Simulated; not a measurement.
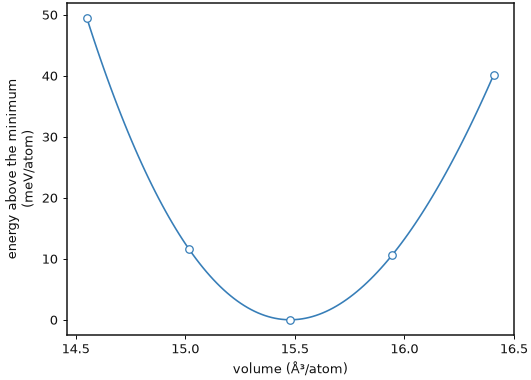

Plotted: energy above the minimum against volume.

Computed with an electronic-structure code: third-order Birch-Murnaghan fit to density functional energies at scaled volumes of the given relaxed cell, shape and atoms relaxed at each volume (as far as symmetry leaves them free); energies count from the fitted minimum; plane waves with PAW datasets, Γ-centred k mesh. Level: PBEsol, no spin polarisation.

### For which of these solids was it computed?
A. TaSb₂, C2/m (No. 12)
B. CoGe₂, Cmce (No. 64)
C. Te₂Au, P-3m1 (No. 164)
D. NbRu, P4/mmm (No. 123)

D, NbRu: energy above the minimum from 0.0 meV/atom to 49.5 meV/atom, V0 15.48 Å³/atom, B0 256 GPa. The others give: Te₂Au, energy above the minimum from −0.1 meV/atom to 118.4 meV/atom, V0 25.33 Å³/atom, B0 79.5 GPa; CoGe₂, energy above the minimum from 0.0 meV/atom to 61.8 meV/atom, V0 14.01 Å³/atom, B0 146 GPa; TaSb₂, energy above the minimum from 0.0 meV/atom to 31.1 meV/atom, V0 22.11 Å³/atom, B0 112 GPa.

For CoGe₂, limits of the calculation: no spin polarisation, a magnetic state may lie lower.

Timing: 24 of the runs behind this (inputs of 2 to 12 atoms) took 18 s to 3.9 min of wall time each (median 1.9 min), on 1 to 2 threads of various AMD EPYC, Arm Neoverse and Intel Xeon processors. The hosts were shared with other jobs. The program was a development build.
